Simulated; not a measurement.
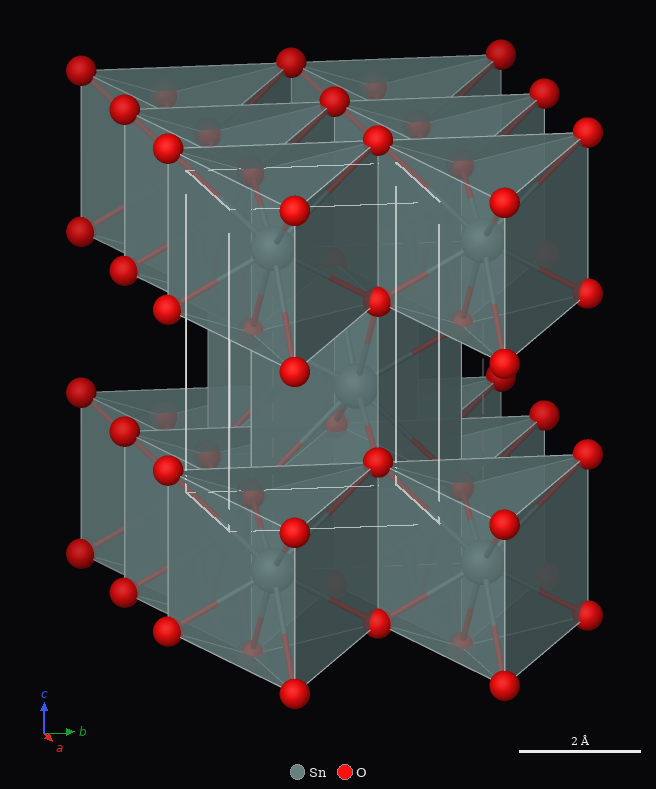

The figure gives a polyhedral picture of the atoms, viewed slightly off an axis. The solid frame is a single conventional unit cell within a 2×1×1 block. A few atoms beyond the faces are included.

SnO2, space group P4_2/nmc (No. 137), a = 3.55 Å, b = 3.55 Å, c = 5.43 Å, α = 90.00°, β = 90.00°, γ = 90.00°.

Calculation details: DFT r2SCAN, scalar-relativistic, plane waves, PAW; plane-wave cutoff 500 eV, k-points about 0.21 Å⁻¹ apart, Gaussian smearing of 0.02 eV, no spin polarisation.

> Does it come out as a metal, or with a gap?

A semiconductor at this level, with a gap of 1.70 eV on the k-mesh (the true edges may lie between mesh points, so the gap can be somewhat smaller).

The cell started as a structure listed in the Materials Project, with elements exchanged, so it need not be a known form of the compound. Atoms and cell were optimised with the program, DFT r2SCAN, scalar-relativistic, plane waves, PAW.

Run time: the r2SCAN cell relaxation behind this (12 atoms in its input) took 36 s of wall time on 2 threads of Intel Xeon Platinum 8124M (Skylake/Cascade Lake), with a peak memory of 0.91 GiB. The host was shared, so the time is rough. The program was a development build.
